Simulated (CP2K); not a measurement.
**CaS: 6 runs along one coordinate**

System: CaS (Fm-3m, 2 atoms in the cell).
Method: Kohn-Sham DFT of a periodic cell, PBEsol, GTH-PBE with UZH-TZVP basis, no spin polarisation (CP2K 2026.2).

The 6 runs differ only in the geometry, by an even scaling of the cell at fixed fractional positions. The structure derives from an entry of the Crystallography Open Database.

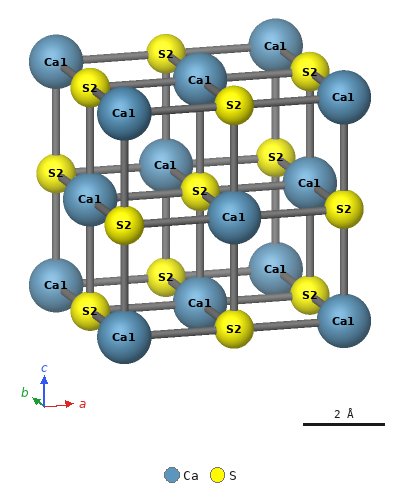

Figure 1. The structure of run 4 (ball-and-stick view of the cell 4 times as large as that of the calculation, set on its symmetry axes, seen slightly off an axis; atoms are numbered from 1 in the order of the input). An atom can appear more than once, as a periodic image.

### Input of run 4
```
&GLOBAL
  PROJECT cas_eos
  RUN_TYPE ENERGY_FORCE
  PRINT_LEVEL LOW
&END GLOBAL
&FORCE_EVAL
  METHOD QS
  STRESS_TENSOR ANALYTICAL
  &DFT
    BASIS_SET_FILE_NAME BASIS_MOLOPT_UZH
    POTENTIAL_FILE_NAME POTENTIAL_UZH
    WFN_RESTART_FILE_NAME previous-RESTART.kp
    &MGRID
      CUTOFF 450
      REL_CUTOFF 60
      NGRIDS 5
    &END MGRID
    &QS
      METHOD GPW
      EPS_DEFAULT 1.0E-9
    &END QS
    &KPOINTS
      SCHEME MONKHORST-PACK 8 8 8
      GAMMA_CENTERED T
      SYMMETRY T
      SYMMETRY_BACKEND SPGLIB
    &END KPOINTS
    &SCF
      SCF_GUESS RESTART
      EPS_SCF 1.0E-6
      MAX_SCF 100
      ADDED_MOS 10
      CHOLESKY OFF
      EPS_EIGVAL 1.0E-7
      &DIAGONALIZATION ON
        ALGORITHM STANDARD
      &END DIAGONALIZATION
      &MIXING ON
        METHOD BROYDEN_MIXING
        ALPHA 0.4
        BETA 1.5
        NBUFFER 8
      &END MIXING
      &SMEAR ON
        METHOD FERMI_DIRAC
        ELECTRONIC_TEMPERATURE [K] 1160.452
      &END SMEAR
    &END SCF
    &XC
      &XC_FUNCTIONAL
        &GGA_X_PBE_SOL
        &END GGA_X_PBE_SOL
        &GGA_C_PBE_SOL
        &END GGA_C_PBE_SOL
      &END XC_FUNCTIONAL
    &END XC
    &PRINT
      &KPOINTS ON
      &END KPOINTS
      &MULLIKEN ON
      &END MULLIKEN
      &MO ON
        ENERGIES T
        OCCUPATION_NUMBERS T
        &EACH
          QS_SCF 0
        &END EACH
        ADD_LAST NUMERIC
      &END MO
    &END PRINT
  &END DFT
  &SUBSYS
    &CELL
      A 4.0472364845 0.0000000000 0.0000000000
      B 2.0236182423 3.5050096108 0.0000000000
      C 2.0236182423 1.1683365369 3.3045547518
      PERIODIC XYZ
    &END CELL
    &COORD
      Ca  0.0000000000 0.0000000000 0.0000000000
      S   4.0472364845 2.3366730739 1.6522773759
    &END COORD
    &KIND Ca
      BASIS_SET TZVP-MOLOPT-PBE-GTH-q10
      POTENTIAL GTH-PBE-q10
    &END KIND
    &KIND S
      BASIS_SET TZVP-MOLOPT-PBE-GTH-q6
      POTENTIAL GTH-PBE-q6
    &END KIND
    &PRINT
      &ATOMIC_COORDINATES ON
      &END ATOMIC_COORDINATES
      &CELL ON
      &END CELL
    &END PRINT
  &END SUBSYS
  &PRINT
    &FORCES ON
    &END FORCES
    &STRESS_TENSOR ON
    &END STRESS_TENSOR
  &END PRINT
&END FORCE_EVAL
```

Command:
```bash
OMP_NUM_THREADS=1 cp2k.psmp -i cas_eos.inp -o cas_eos.out
```

Run 3 differs from it as follows:
```diff
-      A 4.0472364845 0.0000000000 0.0000000000
-      B 2.0236182423 3.5050096108 0.0000000000
-      C 2.0236182423 1.1683365369 3.3045547518
+      A 3.9936243907 0.0000000000 0.0000000000
+      B 1.9968121953 3.4585801755 0.0000000000
+      C 1.9968121953 1.1528600585 3.2607806605
-      S   4.0472364845 2.3366730739 1.6522773759
+      S   3.9936243906 2.3057201170 1.6303903303
```

### Results, with one run withheld

```tsv
run	volume per atom (Å³)	free energy per atom, from the lowest run given (meV)	pressure (GPa)	gap on the mesh (eV)
1	21.600	6.70	3.08	2.32
2	22.060	0.00	1.61	2.38
3	22.519	?	?	?
4	23.439	2.37	−1.98	2.54
5	23.898	9.45	−2.94	2.58
6	24.358	19.17	−3.82	2.62
```

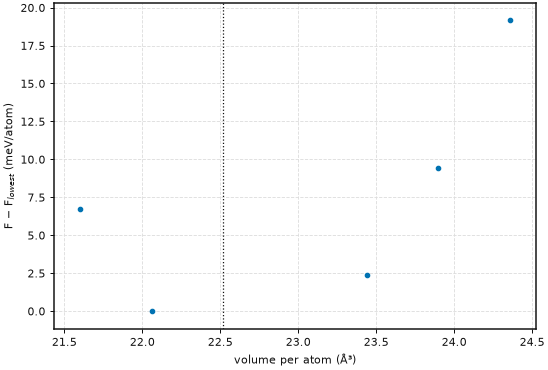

Figure 2. Free energy per atom of the runs given; the dotted line marks run 3.

What should run 3 give?

A cubic polynomial in V^(−2/3) (the Birch–Murnaghan form), fitted to the 5 runs given, misses them by under 0.01 meV per atom. With x = V^(−2/3) − 0.12354 Å⁻², it reads F = −1.4806 − 1790.9 x + 6.1152e+05 x² + 3.4192e+05 x³ (meV per atom). At run 3 it gives −2.69 meV per atom, and the run itself gives −2.69. The slope of the fit gives a pressure −dF/dV of 0.29 GPa there, and the run prints 0.29 GPa. The fit has its minimum at 22.627 Å³ per atom, where V d²F/dV² gives 60.3 GPa: the bulk modulus at this level, since symmetry fixes the shape and the positions. The gap on the mesh goes, without turning, from 2.32 eV in run 1 to 2.62 eV in run 6; run 3 has 2.44 eV. These are gaps of this functional on this mesh, which can miss the band edges; they aren't the measured gap.

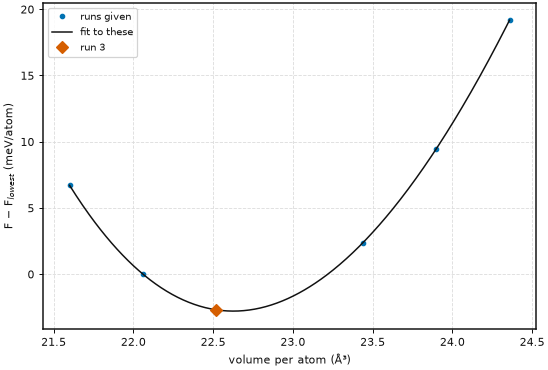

Figure 3. The fit and the withheld run.

### Some lines of the output (run 3)
```
[...]
 CELL| Volume [angstrom^3]:                                            45.038783
 CELL_REF| Volume [angstrom^3]:                                        45.038783
                        Smear method:                                FERMI_DIRAC
  Step     Update method      Time    Convergence         Total energy    Change
  Fermi energy:                                                 0.22871061060659
  Total energy:                                               -47.00415472701285
  Total energy (extrapolated to T->0):                        -47.00415472209534
 MO| E(Fermi):            0.228711 a.u.          6.223532 eV
```

Time and hardware: 6 timed runs behind this (PBEsol single point; inputs of 2 atoms) took 27 to 30 s of wall time each (median 28 s), on one thread of Arm Neoverse N1. The hosts were shared, so the times are rough.
